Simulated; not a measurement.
**Ti₃Al: a changed input and its effect**

System: Ti₃Al (4 atoms in the cell).
Method of run 1: DFT PBEsol, scalar-relativistic, plane waves, PAW, no spin polarisation.

The structure derives from a Materials Project entry. Text and figures count atoms from 1; the logs count them from 0 in places.

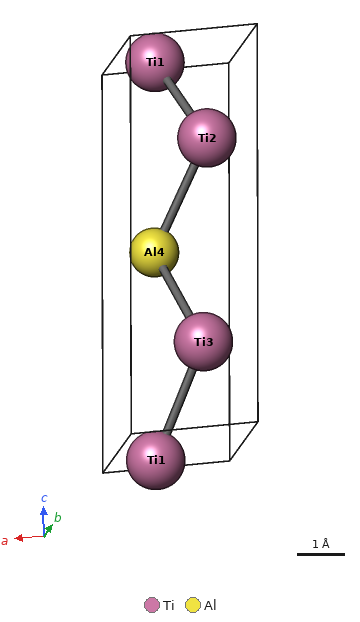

Fig. 1: The input geometry (ball-and-stick view of the cell of the calculation, seen at an oblique angle; atoms are numbered from 1 in the order of the input). Near neighbours in the crystal (not all of them lie inside the picture): Ti has 12 Ti at 2.64 to 2.86 Å; Ti has 3 Al at 2.71 to 2.97 Å and 9 Ti at 2.64 to 2.86 Å; Al has 6 Al at 2.83 to 2.86 Å and 6 Ti at 2.71 to 2.97 Å.

### The input, run 1
```yaml
crystal:
  lattice:
    - [2.8346513082, 0.0075530589, 0.0027811651]
    - [-1.4107845131, 2.4692818013, -0.010137457]
    - [0.0087650439, -0.0318309489, 8.9275201348]
  atoms:
    - { symbol: Ti, position: [0.6551785319, 0.3247308858, -0.0107778125] }
    - { symbol: Ti, position: [0.3225049189, 0.6625330792, 0.7560240926] }
    - { symbol: Ti, position: [0.3603366314, 0.6945762965, 0.2421821343] }
    - { symbol: Al, position: [0.66198189, 0.3181636828, 0.5125726695] }
basis:
  ecutwfc: 420
kpoints:
  mp_grid: { grid: [14, 14, 4] }
hamiltonian:
  xc: pbesol
scf:
  occupations: { method: gaussian, width: 0.1 }
output:
  forces: true
  stress: true
  eigenvalues: true
```

Hardware: 1 thread of an Arm (aarch64) CPU, shared host.

### Output, shortened to warnings, some set-up lines, iterations and results (run 1)
```
Basis set: ecut = 420 eV, 1247 PW (Γ), exchange–correlation on 40×40×120 points (8 copies of the dense FFT grid, shifted against one another)
Symmetry: 1 space group operations
k-points: 396 of 784 (time reversal used)
Initial density: superposition of atomic densities (neutral atoms: chi_scale 0, normalization atom), corrected by the library's trained network
[...]
SCF iter   1: F=—  HF=-7946.541402 eV  |F-HF|=—  |Δ(HF+E_count)|=         —  Δρ=1.04e-2  dr2=1.35e-1  ethr=1.77e-3  ⟨swp⟩=5.0  Hψ=40524  notcnv=0
SCF iter   2: F=—  HF=-7946.529273 eV  |F-HF|=—  |Δ(HF+E_count)|=   1.21e-2  Δρ=6.83e-3  dr2=9.07e-2  ethr=3.45e-4  ⟨swp⟩=2.0  Hψ=14201  notcnv=0  defer=63
SCF iter   3: F=—  HF=-7946.523582 eV  |F-HF|=—  |Δ(HF+E_count)|=   5.69e-3  Δρ=1.69e-3  dr2=1.47e-2  ethr=2.33e-4  ⟨swp⟩=1.9  Hψ=10688  notcnv=0  defer=63
SCF iter   4: F=—  HF=-7946.523152 eV  |F-HF|=—  |Δ(HF+E_count)|=   4.29e-4  Δρ=1.12e-3  dr2=1.14e-2  ethr=3.77e-5  ⟨swp⟩=2.0  Hψ=11967  notcnv=0  defer=63
SCF iter   5: F=—  HF=-7946.522584 eV  |F-HF|=—  |Δ(HF+E_count)|=   5.68e-4  Δρ=5.99e-4  dr2=2.19e-3  ethr=2.93e-5  ⟨swp⟩=1.1  Hψ=9480  notcnv=0  defer=63
SCF iter   6: F=—  HF=-7946.522468 eV  |F-HF|=—  |Δ(HF+E_count)|=   1.16e-4  Δρ=1.72e-4  dr2=1.35e-4  ethr=5.62e-6  ⟨swp⟩=1.0  Hψ=9443  notcnv=0  defer=63
SCF iter   7: F=—  HF=-7946.522460 eV  |F-HF|=—  |Δ(HF+E_count)|=   7.48e-6  Δρ=5.35e-5  dr2=7.06e-6  ethr=3.45e-7  ⟨swp⟩=1.2  Hψ=9509  notcnv=0  defer=63
SCF iter   8: F=—  HF=-7946.522449 eV  |F-HF|=—  |Δ(HF+E_count)|=   1.15e-5  Δρ=1.09e-5  dr2=5.66e-8  ethr=2.56e-10  ⟨swp⟩=3.9  Hψ=33434  notcnv=0
SCF iter   9: F=-7946.522449 eV  HF=-7946.522449 eV  |F-HF|=1.79e-8  |Δ(HF+E_count)|=   1.54e-9  Δρ=2.27e-6  dr2=1.92e-8  ethr=1.45e-10  ⟨swp⟩=2.0  Hψ=29779  notcnv=0
SCF 1 converged in 9 iterations: F = -7946.522449 eV  dr2 = 1.92e-8
SCF converged after 9 iterations
Free energy (F): -7946.522449 eV
Harris-Foulkes:  -7946.522449 eV  (|F-HF|=1.79e-8)
Internal energy: -7946.503796 eV  (E = F + TS)
E sigma→0 (E₀):  -7946.513122 eV
Entropy (-TS):   -0.018653 eV (-4.663 meV/atom)
Fermi energy:    13.035481 eV
--- Per-component energies (eV) ---
  E_band       = -446.178412
  E_kinetic    = 848.448974
  E_local      = -3573.329605  (includes V_loc(G=0)·N_el)
  E_nonlocal   = 39.248910
  E_hartree    = 1577.086287
  E_xc         = -332.581683
  E_vxc        = -397.741837  (∫ρ·V_xc dr)
  E_paw        = -3523.466514  (= ΣΔE_a)
  E_vpaw       = -516.980686  (= ΣTr[D̂ρ^β])
  E_aug_tail   = 0.000353  (compensation charges beyond the density's cutoff)
  E_ewald      = -2982.347811
  E_core_change = 0.437292  (= ΣΔE_core)
  E_smearing   = -0.018653  (= −TS)
  E_closure    = 0.000000  (closes the sum)
  Σ components = -7946.522449   (vs F -7946.522449, Δ=0.00e0)
--- Forces (eV/Å), atoms counted from 1 ---
  atom   1  Ti     0.03964682     0.02342425     0.94443699
  atom   2  Ti     0.05116252     0.04283581    -0.44724066
  atom   3  Ti    -0.08425667    -0.16890069     0.60879270
  atom   4  Al    -0.00655266     0.10264086    -1.10595642
  max |Σ_I F_I| component: 3.26e-5 eV/Å
--- Stress (GPa, compression-positive) ---
        7.450466      -0.402801       0.042047
       -0.402801       8.225517       0.574335
        0.042047       0.574335      10.019310
  P = ⅓ Tr σ = 8.5651 GPa (85.651 kbar)
```

For run 2 the input was changed thus:
```diff
-    - [2.8346513082, 0.0075530589, 0.0027811651]
-    - [-1.4107845131, 2.4692818013, -0.010137457]
-    - [0.0087650439, -0.0318309489, 8.9275201348]
+    - [2.7777106119, 0.0, 0.0]
+    - [-1.3888553059, 2.4055679543, 0.0]
+    - [0.0, 0.0, 9.5845293728]
-    - { symbol: Ti, position: [0.6551785319, 0.3247308858, -0.0107778125] }
-    - { symbol: Ti, position: [0.3225049189, 0.6625330792, 0.7560240926] }
-    - { symbol: Ti, position: [0.3603366314, 0.6945762965, 0.2421821343] }
-    - { symbol: Al, position: [0.66198189, 0.3181636828, 0.5125726695] }
+    - { symbol: Ti, position: [0.66666667, 0.33333333, -0.0066901889] }
+    - { symbol: Ti, position: [0.33333333, 0.66666667, 0.7368890496] }
+    - { symbol: Ti, position: [0.33333333, 0.66666667, 0.2557742164] }
+    - { symbol: Al, position: [0.66666667, 0.33333333, 0.5140269229] }
-  mp_grid: { grid: [14, 14, 4] }
+  mp_grid: { grid: [15, 15, 4] }
+  populations: true
```

How does run 2 compare with run 1?

With the same functional and potentials, run 2 lies 21.3 meV per atom higher (other lines of the input change too). The pressure goes from 8.57 to 4.51 GPa. The largest force goes from 1.111 to 1.511 eV/Å. The volume per atom goes from 15.65 to 16.01 Å³. The number of SCF iterations is the same. The irreducible k-points go from 396 to 100. The plane waves at Γ go from 1247 to 1281.

### Output, shortened to warnings, some set-up lines, iterations and results (run 2)
```
Basis set: ecut = 420 eV, 1281 PW (Γ), exchange–correlation on 40×40×144 points (8 copies of the dense FFT grid, shifted against one another)
Symmetry: 6 space group operations
k-points: 100 of 900 (time reversal used)
Initial density: superposition of atomic densities (neutral atoms: chi_scale 0, normalization atom), corrected by the library's trained network
[...]
SCF iter   1: F=—  HF=-7946.451642 eV  |F-HF|=—  |Δ(HF+E_count)|=         —  Δρ=9.68e-3  dr2=1.34e-1  ethr=1.77e-3  ⟨swp⟩=5.1  Hψ=10097  notcnv=0
SCF iter   2: F=—  HF=-7946.443095 eV  |F-HF|=—  |Δ(HF+E_count)|=   8.55e-3  Δρ=6.70e-3  dr2=1.27e-1  ethr=3.43e-4  ⟨swp⟩=2.0  Hψ=3517  notcnv=0  defer=11
SCF iter   3: F=—  HF=-7946.443898 eV  |F-HF|=—  |Δ(HF+E_count)|=   8.03e-4  Δρ=3.44e-3  dr2=1.07e-1  ethr=3.26e-4  ⟨swp⟩=2.0  Hψ=3294  notcnv=0  defer=11
SCF iter   4: F=—  HF=-7946.438560 eV  |F-HF|=—  |Δ(HF+E_count)|=   5.34e-3  Δρ=2.11e-3  dr2=3.46e-2  ethr=2.74e-4  ⟨swp⟩=1.9  Hψ=3129  notcnv=0  defer=11
SCF iter   5: F=—  HF=-7946.437205 eV  |F-HF|=—  |Δ(HF+E_count)|=   1.36e-3  Δρ=8.02e-4  dr2=3.97e-3  ethr=8.88e-5  ⟨swp⟩=1.0  Hψ=2942  notcnv=0  defer=12
SCF iter   6: F=—  HF=-7946.437082 eV  |F-HF|=—  |Δ(HF+E_count)|=   1.23e-4  Δρ=2.24e-4  dr2=8.52e-5  ethr=1.02e-5  ⟨swp⟩=1.0  Hψ=2388  notcnv=0  defer=12
SCF iter   7: F=—  HF=-7946.437095 eV  |F-HF|=—  |Δ(HF+E_count)|=   1.30e-5  Δρ=6.62e-5  dr2=9.08e-6  ethr=2.19e-7  ⟨swp⟩=2.0  Hψ=2924  notcnv=0  defer=12
SCF iter   8: F=—  HF=-7946.437095 eV  |F-HF|=—  |Δ(HF+E_count)|=   8.12e-7  Δρ=2.35e-5  dr2=5.24e-7  ethr=2.33e-8  ⟨swp⟩=2.0  Hψ=2913  notcnv=0  defer=12
SCF iter   9: F=-7946.437094 eV  HF=-7946.437094 eV  |F-HF|=1.50e-8  |Δ(HF+E_count)|=   3.64e-8  Δρ=7.65e-6  dr2=3.05e-8  ethr=2.56e-10  ⟨swp⟩=4.8  Hψ=8009  notcnv=0
SCF 1 converged in 9 iterations: F = -7946.437094 eV  dr2 = 3.05e-8
SCF converged after 9 iterations
Free energy (F): -7946.437094 eV
Harris-Foulkes:  -7946.437094 eV  (|F-HF|=1.50e-8)
Internal energy: -7946.409969 eV  (E = F + TS)
E sigma→0 (E₀):  -7946.423532 eV
Entropy (-TS):   -0.027125 eV (-6.781 meV/atom)
Fermi energy:    12.687405 eV
--- Per-component energies (eV) ---
  E_band       = -459.751770
  E_kinetic    = 846.113111
  E_local      = -3337.436459  (includes V_loc(G=0)·N_el)
  E_nonlocal   = 39.692344
  E_hartree    = 1452.542993
  E_xc         = -331.617575
  E_vxc        = -396.440323  (∫ρ·V_xc dr)
  E_paw        = -3523.358451  (= ΣΔE_a)
  E_vpaw       = -516.768605  (= ΣTr[D̂ρ^β])
  E_aug_tail   = 0.000344  (compensation charges beyond the density's cutoff)
  E_ewald      = -3092.783568
  E_core_change = 0.437292  (= ΣΔE_core)
  E_smearing   = -0.027125  (= −TS)
  E_closure    = 0.000000  (closes the sum)
  Σ components = -7946.437094   (vs F -7946.437094, Δ=0.00e0)
--- Forces (eV/Å), atoms counted from 1 ---
  atom   1  Ti    -0.00000000     0.00000000     0.17074601
  atom   2  Ti     0.00000000     0.00000000     1.21662525
  atom   3  Ti     0.00000000    -0.00000000     0.12337430
  atom   4  Al    -0.00000000    -0.00000000    -1.51077700
  max |Σ_I F_I| component: 3.14e-5 eV/Å
--- Stress (GPa, compression-positive) ---
        7.312663      -0.000000       0.000000
       -0.000000       7.312663       0.000000
        0.000000       0.000000      -1.108734
  P = ⅓ Tr σ = 4.5055 GPa (45.055 kbar)
--- Löwdin populations: 4 sites ---
  site symbol       q [e]
     0     Ti     11.8481
     1     Ti     11.7431
     2     Ti     11.7279
     3     Al      3.3253
  spilling = 0.009118 (of n_electrons = 39.000000)
```

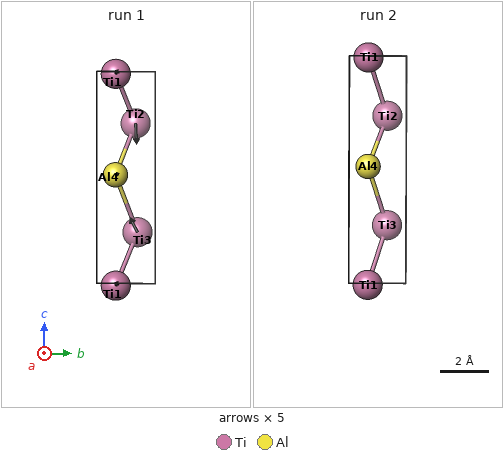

Fig. 2: The two input geometries at one scale (ball-and-stick view of the cell of the calculation, along the a axis). The black arrows on the first give the shifts of the atoms relative to the cell, with their mean removed, magnified 5 times. Ti2 moves most relative to the cell: 0.19 Å. By element the largest moves are Ti 0.19 Å, Al 0.04 Å. (The mean shift of all atoms is removed.) Cell: a 2.835 → 2.778 Å (−2.0 %), b 2.844 → 2.778 Å (−2.3 %), c 8.928 → 9.585 Å (+7.4 %), α 90.4° → 90.0°, β 89.9° → 90.0°, γ 119.6° → 120.0°. Volume +2.3 %. Among the contacts that change: Ti1–Ti2 2.640 → 2.935 Å, Ti1–Ti3 2.753 → 2.983 Å, Ti3–Al4 2.855 → 2.949 Å, Ti1–Ti1 2.857 → 2.778 Å.

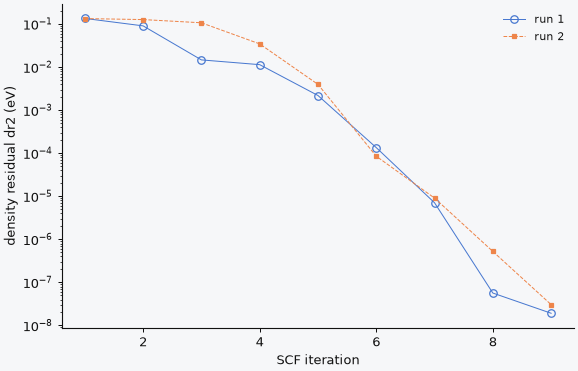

Fig. 3: Convergence of the two runs: density residual dr2 against the SCF iteration. Run 1 takes 9 iterations in all, and run 2 takes 9.

### The two runs side by side

| quantity | run 1 | run 2 |
| --- | --- | --- |
| outcome | converged | converged |
| free energy per atom (eV) | −1986.6306 | −1986.6093 |
| energy per atom, smearing taken to zero (eV) | −1986.6283 | −1986.6059 |
| gap on the mesh (eV) | 0.00 | 0.00 |
| pressure (GPa) | 8.57 | 4.51 |
| volume per atom (Å³) | 15.65 | 16.01 |
| largest force (eV/Å) | 1.111 | 1.511 |
| SCF iterations | 9 | 9 |
| irreducible k-points | 396 | 100 |
| plane waves at Γ | 1247 | 1281 |
| wall time (shared host) | 96 s | 31 s |

For run 1: The cell is under a pressure of 8.6 GPa at this level, so it is not at its volume of zero pressure.
